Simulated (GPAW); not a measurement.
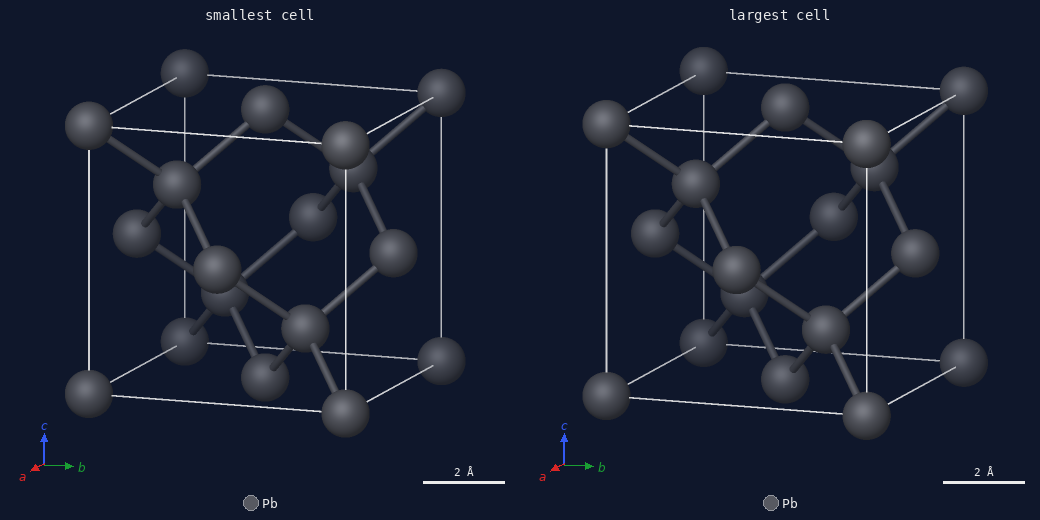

Pb, diamond, space group Fd-3m (No. 227), relaxed (cell and atoms, zero pressure) with five choices of dispersion term on top of PBEsol; the smallest and the largest of the relaxed conventional cells are drawn to one scale (sticks follow a distance rule). The start was a structure listed in the Materials Project. This isn't the form of Pb at room conditions, which is fcc.

Alike in all runs: GPAW 26.7.0; functional PBEsol; potentials PAW data sets generated in the run's folder for this functional; cutoff 600 eV; k mesh 7 × 7 × 7 on the run's cell of 2 atoms; occupations fermi-dirac, width 0.05 eV; no spin polarisation; no spin-orbit coupling. All runs are metallic.

```tsv
level	volume (Å³/atom)	a (Å)
D3(BJ)	?	?
none	40.85	6.888
D3	39.83	6.830
D3(BJ)-ATM	39.33	6.801
D4	39.94	6.836
```

**Fill in the row of D3(BJ).**

Volume 39.20 Å³/atom; a 6.794 Å. That is the smallest volume of all.

**Order the levels by the relaxed volume, smallest first.**

D3(BJ) (39.20 Å³/atom), D3(BJ)-ATM (39.33 Å³/atom), D3 (39.83 Å³/atom), D4 (39.94 Å³/atom), none (40.85 Å³/atom). Rows within a few tenths of a per cent can't be told apart.

Caveat: the grids may change between steps; pairwise dispersion terms can overbind metals strongly; spin-orbit coupling is left out, which matters for Pb, in volumes and forces too.

Cost: 5 timed runs behind this (inputs of 2 atoms) took 57 to 63 s of wall time each (median 61 s), on one thread of Arm Neoverse V2. Among them: PBEsol cell relaxation, 57 s; PBEsol+D3 cell relaxation, 60 s; PBEsol+D4 cell relaxation, 61 s; PBEsol+D3(BJ) cell relaxation, 63 s. Each time covers all that its run computed. The hosts were shared, so the times are rough.
